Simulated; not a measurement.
Consider ScCu.

Input

```
crystal:
  lattice:
    - [3.256, 0.0, 0.0]
    - [0.0, 3.256, 0.0]
    - [0.0, 0.0, 3.256]
  atoms:
    - { symbol: Sc, position: [0.5, 0.5, 0.5] }
    - { symbol: Cu, position: [0.0, 0.0, 0.0] }
kpoints:
  mp_grid: { grid: [12, 12, 12] }
scf:
  occupations: { method: fermi_dirac, width: 0.1 }
hamiltonian:
  xc: pbesol
  pseudopotentials: { kind: paw }
relax:
  f_tol: 0.002
  max_steps: 80
  cell: {}
output:
  forces: true
  stress: true
  write_density: true
  write_potential: true
  elf: true
  volumetric_format: npy
```

Run with:

```sh
dft run input.yaml --threads 1 --pin off --max-ram 3072MiB --backend cpu --events-out ev --progress --plain --runs-dir out
```

Below, planes, directions and counts refer to the conventional cell (a = 3.21 Å, b = 3.21 Å, c = 3.21 Å, α = 90.00°, β = 90.00°, γ = 90.00°).

The fields are those of the run's last geometry, not of the input's.

Space group Pm-3m; computed without spin polarisation.

Level of theory: DFT, PBEsol, PAW with the program's default frozen-core files, scalar-relativistic; relaxation of cell and atoms.

### Predict the valence pseudo-density and electron localisation function between the atoms.

Sc–Cu (2.78 Å): the density is about 0.2 e/Å³ at the midpoint; the ELF is about 0.25 at the midpoint; no localised pair shows between them.

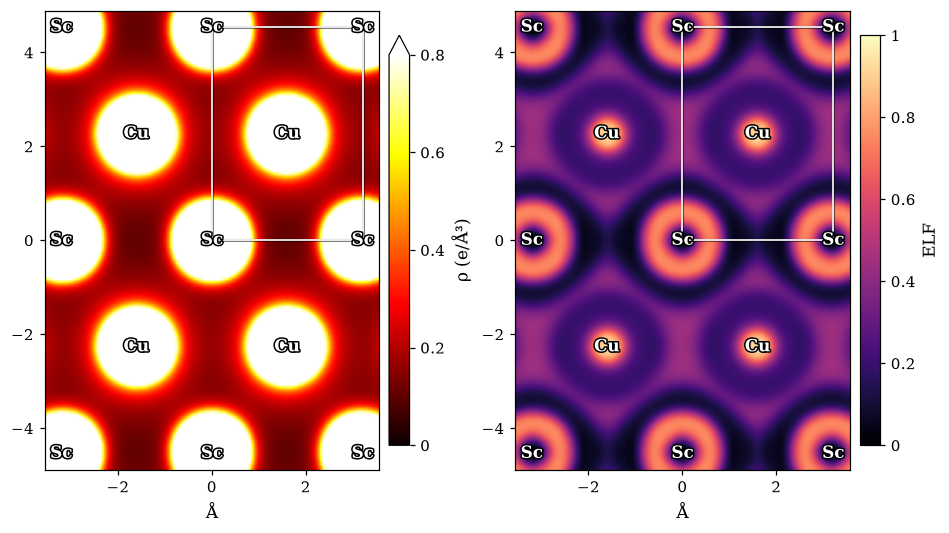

Computed valence pseudo-density and electron localisation function on the (11̄0) plane of the conventional cell, in this order. 

A run of the PBEsol relaxation behind this (2 atoms in its input) took 7.8 s of wall time on one thread of Intel Xeon 6975P-C (Granite Rapids), with a peak memory of 0.43 GiB. The host was shared with other jobs. The program was a development build.
